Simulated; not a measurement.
# ZnO: geometry relaxation (part 3 of 3)

ZnO (slab, 12 atoms in the cell); DFT PBE-D3(BJ), scalar-relativistic, plane waves, PAW, PAW set soft_1, no spin polarisation; cutoff 420 eV, 2×2×1 k-mesh, Fermi–Dirac smearing of 0.02 eV. The structure derives from an entry of the Crystallography Open Database. The run did not end well. The input holds or restrains some coordinates. It belongs to a series of runs on one base structure; here: start relaxed.

Geometry of the input (Å; fractional positions):
```
5.5339  0.0000  0.0000
-2.7670  5.3469  0.0000
0.0000  0.0000  17.3926
Zn 0.3333  0.0000  0.0575
Zn 0.4390  0.5446  0.1013
O  0.1597  0.6527  0.0909
O  0.2654  0.1974  0.1347
Zn 0.8780  0.0893  0.1451
Zn 0.9836  0.6339  0.1890
O  0.7043  0.7420  0.1786
O  0.8100  0.2866  0.2224
Zn 0.4226  0.1785  0.2328
Zn 0.5282  0.7232  0.2766
O  0.2490  0.8313  0.2662
O  0.3546  0.3759  0.3101
```

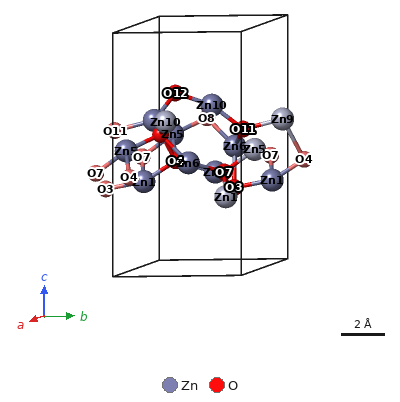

Figure 1. The geometry at step 18 of the log (ball-and-stick view of the cell of the calculation, with the vacuum cut short, seen slightly off an axis; neighbours outside the cell are drawn fainter; atoms are numbered from 1 in the order of the input).

### Trajectory as extended XYZ, continued
```
12
Lattice="5.5339 0.0000 0.0000 -2.7670 5.3469 0.0000 0.0000 0.0000 17.3926" Properties=species:S:1:pos:R:3:forces:R:3 step=10 energy=-23317.46110
Zn    1.8446    0.0000    1.0000    0.0436  -0.2396  -0.3183
Zn    1.1511    3.3383    1.2499   -0.2719  -0.0714   0.0717
O    -0.6214    3.6227    0.6803    0.1269   0.1919   0.1105
O     1.0803    1.4707    1.5732    0.1361  -0.0172   0.0257
Zn    5.1320    0.7024    2.5553   -0.2328   0.0033   0.1893
Zn    4.0384    3.4449    2.7373   -0.1166  -0.0547   0.0765
O     2.3283    4.1956    2.3524    0.2319   0.1773  -0.1552
O     3.9636    1.7300    3.4868    0.2585   0.1146   0.0146
Zn    2.4178    1.1110    4.4237   -0.0420  -0.1983  -0.0200
Zn    0.6274    3.4120    4.7367   -0.2612   0.1711  -0.1057
O    -0.4290    4.6133    3.8932    0.0783  -0.0047   0.0034
O     1.4907    2.1585    5.5846    0.0486  -0.0724   0.1081
12
Lattice="5.5339 0.0000 0.0000 -2.7670 5.3469 0.0000 0.0000 0.0000 17.3926" Properties=species:S:1:pos:R:3:forces:R:3 step=11 energy=-23317.54677
Zn    1.8446    0.0000    1.0000   -0.0959  -0.0490  -0.2220
Zn    1.1740    3.3581    1.2550    0.0306  -0.0126   0.1864
O    -0.5908    3.6295    0.7148    0.0109   0.0031  -0.0334
O     1.1337    1.4924    1.5981    0.1656  -0.0498   0.0599
Zn    5.1707    0.7448    2.6003   -0.1237  -0.1920   0.1597
Zn    4.0727    3.4317    2.7518   -0.2330   0.0160   0.0419
O     2.4211    4.2491    2.2626    0.1665   0.2174  -0.1968
O     4.0853    1.7693    3.6338    0.1412   0.1261   0.0220
Zn    2.4769    1.0942    4.4605   -0.0919  -0.0470   0.0389
Zn    0.6059    3.3755    4.7638    0.0145  -0.2102   0.1294
O    -0.3653    4.6117    3.8872    0.0095   0.1436  -0.0789
O     1.4869    2.1141    5.6083    0.0040   0.0541  -0.1078
12
Lattice="5.5339 0.0000 0.0000 -2.7670 5.3469 0.0000 0.0000 0.0000 17.3926" Properties=species:S:1:pos:R:3:forces:R:3 step=12 energy=-23317.64793
Zn    1.8446    0.0000    1.0000   -0.1520  -0.1238  -0.1627
Zn    1.2034    3.3765    1.2898   -0.0133  -0.0566   0.1214
O    -0.5554    3.6275    0.7294    0.0434  -0.0254  -0.0051
O     1.2196    1.5094    1.6640    0.0799   0.0957   0.2031
Zn    5.2119    0.7823    2.6731   -0.0203  -0.1383   0.1270
Zn    4.0710    3.4295    2.7610   -0.0749  -0.0658   0.1060
O     2.5251    4.3336    2.1364    0.0382   0.2653  -0.1474
O     4.1942    1.8250    3.7796    0.0760   0.1253  -0.1687
Zn    2.5218    1.0873    4.4892    0.0000  -0.1190  -0.0565
Zn    0.5697    3.3133    4.7928   -0.3031   0.2191  -0.1987
O    -0.3045    4.6186    3.8579    0.1813  -0.0592   0.1096
O     1.4818    2.0740    5.6190    0.1442  -0.1172   0.0714
12
Lattice="5.5339 0.0000 0.0000 -2.7670 5.3469 0.0000 0.0000 0.0000 17.3926" Properties=species:S:1:pos:R:3:forces:R:3 step=13 energy=-23317.73298
Zn    1.8446    0.0000    1.0000   -0.2664   0.1198   0.0278
Zn    1.2276    3.3931    1.3458    0.0899  -0.0151   0.0881
O    -0.5206    3.6203    0.7445    0.0946  -0.0244   0.0277
O     1.3332    1.5337    1.7784    0.2020  -0.0210   0.1121
Zn    5.2685    0.8155    2.7369    0.0921  -0.1642  -0.0027
Zn    4.0667    3.4378    2.7640   -0.1132   0.0099  -0.0457
O     2.6224    4.4373    2.0032   -0.0762   0.0639  -0.0415
O     4.2723    1.8774    3.8449   -0.1285   0.0942  -0.1215
Zn    2.5695    1.0604    4.4822   -0.0598   0.0703  -0.0265
Zn    0.5266    3.2632    4.7856    0.1740  -0.3230   0.1670
O    -0.2301    4.6111    3.8235    0.0405   0.0459  -0.0351
O     1.4999    2.0300    5.6064   -0.0498   0.1433  -0.1508
12
Lattice="5.5339 0.0000 0.0000 -2.7670 5.3469 0.0000 0.0000 0.0000 17.3926" Properties=species:S:1:pos:R:3:forces:R:3 step=14 energy=-23317.80582
Zn    1.8446    0.0000    1.0000   -0.1318   0.1903   0.1466
Zn    1.2354    3.3544    1.3746    0.0673  -0.0584   0.1252
O    -0.4829    3.6168    0.7131    0.0611  -0.0583  -0.1271
O     1.4481    1.5159    1.9364    0.1473  -0.0351  -0.1283
Zn    5.2940    0.7451    2.7541    0.0152  -0.0716   0.0998
Zn    4.0757    3.3711    2.6351    0.0082  -0.0985   0.0833
O     2.6725    4.4442    1.8838   -0.0916   0.1022  -0.0727
O     4.2535    1.8515    3.7747   -0.1102   0.0812  -0.1360
Zn    2.5398    0.9780    4.3193    0.0031   0.0226  -0.0547
Zn    0.5077    3.1419    4.6905    0.0556  -0.0773   0.0581
O    -0.1397    4.5196    3.6704    0.0228  -0.0138   0.0096
O     1.4646    1.8871    5.4871   -0.0475   0.0172  -0.0041
12
Lattice="5.5339 0.0000 0.0000 -2.7670 5.3469 0.0000 0.0000 0.0000 17.3926" Properties=species:S:1:pos:R:3:forces:R:3 step=15 energy=-23317.83592
Zn    1.8446    0.0000    1.0000    0.0789  -0.2566  -0.0589
Zn    1.2467    3.3216    1.4081   -0.0104   0.0418   0.0620
O    -0.4361    3.6109    0.6463   -0.0179   0.1745   0.1067
O     1.5338    1.4956    2.0099   -0.1037   0.0595  -0.0123
Zn    5.3193    0.6876    2.8028   -0.0058  -0.0381   0.0114
Zn    4.0927    3.3096    2.5436   -0.0587   0.0931  -0.1897
O     2.7087    4.4594    1.7964    0.0154   0.0550   0.1361
O     4.1986    1.8276    3.7088   -0.0282  -0.1558   0.0215
Zn    2.4886    0.8942    4.2065    0.0889   0.1349  -0.0267
Zn    0.4711    3.0336    4.6669   -0.0096   0.0448  -0.0638
O    -0.0760    4.4245    3.5853    0.0700  -0.0599   0.1078
O     1.3787    1.7169    5.4278   -0.0189  -0.0932  -0.0942
12
Lattice="5.5339 0.0000 0.0000 -2.7670 5.3469 0.0000 0.0000 0.0000 17.3926" Properties=species:S:1:pos:R:3:forces:R:3 step=16 energy=-23317.86992
Zn    1.8446    0.0000    1.0000   -0.0166   0.1969   0.0198
Zn    1.2397    3.3304    1.4632   -0.0209   0.0545   0.0686
O    -0.4118    3.6404    0.6337   -0.0223  -0.1328  -0.0302
O     1.5298    1.4935    2.0351   -0.0502  -0.0678  -0.1515
Zn    5.3301    0.6477    2.8449    0.0228   0.1204   0.1510
Zn    4.1002    3.2785    2.4811    0.0047  -0.0742  -0.0313
O     2.7170    4.4649    1.8084    0.0877  -0.1766  -0.0454
O     4.1583    1.7951    3.6621    0.0051   0.1610  -0.0080
Zn    2.4796    0.8475    4.1104    0.1201   0.0926   0.0058
Zn    0.4701    2.9651    4.6133    0.0115  -0.0313   0.0371
O    -0.0137    4.3640    3.5245    0.0249  -0.0841   0.0347
O     1.3004    1.5690    5.3302   -0.1668  -0.0585  -0.0510
12
Lattice="5.5339 0.0000 0.0000 -2.7670 5.3469 0.0000 0.0000 0.0000 17.3926" Properties=species:S:1:pos:R:3:forces:R:3 step=17 energy=-23317.93124
Zn    1.8446    0.0000    1.0000   -0.0192  -0.0262  -0.1158
Zn    1.2356    3.3370    1.5192    0.0193   0.1931   0.0205
O    -0.3935    3.6379    0.6269   -0.0688  -0.0062   0.0035
O     1.5239    1.4854    2.0256   -0.0036  -0.0055   0.0297
Zn    5.3590    0.6378    2.9128    0.1404  -0.1259   0.0941
Zn    4.1155    3.2513    2.4417    0.0334   0.0539  -0.1350
O     2.7378    4.4567    1.8310   -0.0320   0.0784   0.0686
O     4.1482    1.8163    3.6540   -0.1066  -0.0783   0.1007
Zn    2.4989    0.8305    4.0659    0.0543   0.0338   0.0726
Zn    0.4584    2.9083    4.5952   -0.0461   0.0788   0.0485
O     0.0505    4.3204    3.5018    0.0098   0.1180   0.0243
O     1.1893    1.4292    5.2518    0.0195  -0.3139  -0.2122
12
Lattice="5.5339 0.0000 0.0000 -2.7670 5.3469 0.0000 0.0000 0.0000 17.3926" Properties=species:S:1:pos:R:3:forces:R:3 step=18 energy=-23318.02900
Zn    1.8446    0.0000    1.0000   -0.1171   0.1898  -0.0795
Zn    1.2349    3.3705    1.5695    0.0363   0.0781   0.0022
O    -0.3846    3.6438    0.6243    0.0114  -0.0729   0.0479
O     1.5296    1.4888    2.0281    0.0247   0.0999   0.0171
Zn    5.3985    0.6200    2.9961    0.1925   0.0010   0.2957
Zn    4.1291    3.2378    2.4106    0.0332  -0.1075  -0.0174
O     2.7556    4.4742    1.8593   -0.0785   0.0023   0.0413
O     4.1376    1.8269    3.6654    0.0021   0.0562  -0.0399
Zn    2.5236    0.8179    4.0398    0.0305   0.0608   0.0340
Zn    0.4528    2.8679    4.5893   -0.0661  -0.1092   0.0536
O     0.1018    4.3073    3.4985    0.0720  -0.1394   0.0531
O     1.0965    1.2830    5.1605   -0.1410  -0.0587  -0.4086
12
Lattice="5.5339 0.0000 0.0000 -2.7670 5.3469 0.0000 0.0000 0.0000 17.3926" Properties=species:S:1:pos:R:3:forces:R:3 step=19 energy=-23318.17205
Zn    1.8446    0.0000    1.0000   -0.2323   0.3821   0.0470
Zn    1.2419    3.4012    1.6107    0.0741   0.0112  -0.0026
O    -0.3721    3.6422    0.6288    0.0157  -0.0385   0.0718
O     1.5481    1.5024    2.0351    0.0952   0.0098  -0.0585
Zn    5.4510    0.6017    3.0959    0.2644  -0.1065   0.3324
Zn    4.1426    3.2159    2.3827   -0.0529  -0.1060  -0.0454
O     2.7728    4.4947    1.8893   -0.0234  -0.0162   0.0552
O     4.1372    1.8398    3.6734   -0.0657   0.1006  -0.0303
Zn    2.5509    0.8101    4.0137    0.0912   0.0021  -0.1002
Zn    0.4352    2.8223    4.5827   -0.1610   0.0083  -0.0095
O     0.1515    4.2825    3.5043    0.0669  -0.0754   0.0891
O     1.0069    1.1607    5.0363   -0.0719  -0.1708  -0.3491
12
Lattice="5.5339 0.0000 0.0000 -2.7670 5.3469 0.0000 0.0000 0.0000 17.3926" Properties=species:S:1:pos:R:3:forces:R:3 step=20 energy=-23318.27369
Zn    1.8446    0.0000    1.0000   -0.2445   0.4132   0.0697
Zn    1.2607    3.4225    1.6528    0.0319  -0.0642  -0.0284
O    -0.3524    3.6411    0.6364    0.0691  -0.0253   0.1004
O     1.5884    1.5063    2.0393    0.1257   0.1073  -0.0895
Zn    5.5144    0.5548    3.1986   -0.0652  -0.3208  -0.0742
Zn    4.1542    3.1828    2.3436   -0.0441  -0.1770  -0.0379
O     2.8032    4.5081    1.9140   -0.0932  -0.0141  -0.0006
O     4.1392    1.8451    3.6724    0.1270   0.1624  -0.0357
Zn    2.5910    0.7917    3.9664   -0.0169  -0.0499  -0.1240
Zn    0.4035    2.7642    4.5789   -0.1384  -0.1530  -0.0006
O     0.2109    4.2529    3.5190    0.0824  -0.1172   0.0850
O     0.9508    1.0229    4.9103    0.1662   0.2398   0.1367
12
Lattice="5.5339 0.0000 0.0000 -2.7670 5.3469 0.0000 0.0000 0.0000 17.3926" Properties=species:S:1:pos:R:3:forces:R:3 step=21 energy=-23318.37120
Zn    1.8446    0.0000    1.0000   -0.0829   0.1804   0.1336
Zn    1.2970    3.4061    1.6783   -0.0956   0.0403   0.1770
O    -0.3112    3.6352    0.6435    0.0801  -0.0752   0.0441
O     1.7639    1.5190    2.0396    0.0889   0.1116  -0.1174
Zn    5.5612    0.3984    3.3141   -0.1300  -0.3179   0.0210
Zn    4.1591    3.0437    2.2207   -0.0535  -0.1478   0.0167
O     2.8681    4.4946    1.8981   -0.0239   0.0118   0.0217
O     4.2391    1.8260    3.6579   -0.0410   0.0253  -0.1321
Zn    2.6623    0.7553    3.9086   -0.0808  -0.0834   0.0178
Zn    0.3794    2.6782    4.5919    0.1182   0.2280  -0.0319
O     0.3881    4.2187    3.5843    0.1011   0.0537  -0.1499
O     1.0366    0.9695    4.9228    0.1187  -0.0269  -0.0006
12
Lattice="5.5339 0.0000 0.0000 -2.7670 5.3469 0.0000 0.0000 0.0000 17.3926" Properties=species:S:1:pos:R:3:forces:R:3 step=22 energy=-23318.52524
Zn    1.8446    0.0000    1.0000   -0.0834  -0.0825   0.2835
Zn    1.2965    3.4045    1.7402   -0.0239   0.0835   0.0459
O    -0.2777    3.6168    0.6616   -0.1099   0.0542  -0.0816
O     1.9185    1.5485    2.0128    0.2621   0.0336  -0.3081
Zn    5.5651    0.2412    3.4253   -0.3568  -0.1950   0.1143
Zn    4.1331    2.9076    2.1062   -0.3428  -0.0430  -0.2405
O     2.9002    4.4801    1.8981    0.2665   0.0859   0.0066
O     4.2965    1.8123    3.6202    0.1867  -0.1455   0.1170
Zn    2.7021    0.7258    3.8383   -0.1028   0.0937   0.0736
Zn    0.3966    2.6535    4.5522    0.1876   0.0188  -0.1509
O     0.5498    4.2268    3.5748    0.2620  -0.0278   0.2282
O     1.1088    0.9343    4.9090   -0.1472   0.1251  -0.0890
12
Lattice="5.5339 0.0000 0.0000 -2.7670 5.3469 0.0000 0.0000 0.0000 17.3926" Properties=species:S:1:pos:R:3:forces:R:3 step=23 energy=-23318.80248
Zn    1.8446    0.0000    1.0000   -0.1563  -0.0342   0.3834
Zn    1.2979    3.4199    1.7607   -0.0350   0.1181  -0.0691
O    -0.2824    3.6183    0.6552    0.2563  -0.1910   0.0476
O     2.0941    1.5840    1.9434    0.3160   0.2579  -0.3741
Zn    5.5336    0.1165    3.5311   -0.6409  -0.3097  -0.0517
Zn    4.0792    2.8009    1.9895   -0.5023  -0.2339  -0.0335
O     2.9406    4.4985    1.8928    0.1080   0.0501   0.0605
O     4.3439    1.8061    3.6072    0.0009  -0.0317  -0.0674
Zn    2.7155    0.7175    3.8033   -0.0622   0.1729   0.1521
Zn    0.4022    2.6257    4.5247    0.1272   0.2167  -0.2366
O     0.7178    4.2434    3.6388    0.3438   0.0996   0.2353
O     1.1168    0.9160    4.8905    0.2423  -0.1148  -0.0460
12
Lattice="5.5339 0.0000 0.0000 -2.7670 5.3469 0.0000 0.0000 0.0000 17.3926" Properties=species:S:1:pos:R:3:forces:R:3 step=24 energy=-23319.05445
Zn    1.8446    0.0000    1.0000   -0.2078  -0.2745   0.5210
Zn    1.2980    3.4373    1.7770    0.1059   0.1747  -0.2148
O    -0.2563    3.5884    0.6716    0.0274  -0.0002   0.1867
O     2.2531    1.6409    1.8466   -0.2031  -0.3022  -0.3932
Zn    5.4739   -0.0008    3.6077   -0.3382   0.0439   0.1298
Zn    4.0099    2.6892    1.8970   -0.0321   0.2768  -0.3087
O     2.9618    4.5069    1.8919    0.3032   0.1041  -0.1342
O     4.3710    1.8121    3.5782    0.1642  -0.0702   0.2159
Zn    2.7269    0.7214    3.7654    0.0260   0.2351   0.2401
Zn    0.4199    2.6159    4.4749    0.0923  -0.0236  -0.2551
O     0.8826    4.2833    3.7000    0.0085  -0.1866   0.2938
O     1.1544    0.8833    4.8611    0.0533   0.0231  -0.2816
12
Lattice="5.5339 0.0000 0.0000 -2.7670 5.3469 0.0000 0.0000 0.0000 17.3926" Properties=species:S:1:pos:R:3:forces:R:3 step=25 energy=-23319.12778
Zn    1.8446    0.0000    1.0000    0.0744   0.2040   0.0530
Zn    1.3520    3.5229    1.6613    0.3464  -0.0230  -0.0463
O    -0.2213    3.6239    0.6513   -0.0188  -0.2335  -0.0357
O     2.3072    1.6753    1.6677   -0.1916   0.1473   0.1244
Zn    5.4189    0.0093    3.5779    0.3518   0.2244   0.1881
Zn    3.9893    2.7145    1.7809    0.2864  -0.0800   0.0266
O     3.0158    4.5772    1.8209   -0.3876  -0.1945   0.1247
O     4.4172    1.8685    3.5329   -0.4645  -0.0640  -0.2997
Zn    2.7654    0.8061    3.7534    0.4349   0.0880  -0.0691
Zn    0.4808    2.6366    4.3341    0.0596   0.2807   0.0393
O     0.9804    4.3287    3.7213   -0.4303  -0.0012  -0.0867
O     1.1848    0.9307    4.7396   -0.0606  -0.3482  -0.0186
```

### What the run reported

```tsv
quantity	value
outcome	not converged
hardware	1 thread of Arm Neoverse V1, 24 GiB of memory available, shared host
wall time	3.2 min
peak memory	0.64 GiB
```

### Diagnosis

The run did not converge: “geometry relaxation did not converge after 25 steps: max|allowed force component| = 4.65e-1 eV/Å (threshold 8.0e-2). Raise `relax.max_steps` over both its present limit and 25, loosen `relax.f_tol`, or start from a geometry closer to equilibrium …” Its last values aren't those of a finished run. The input asks for low accuracy.
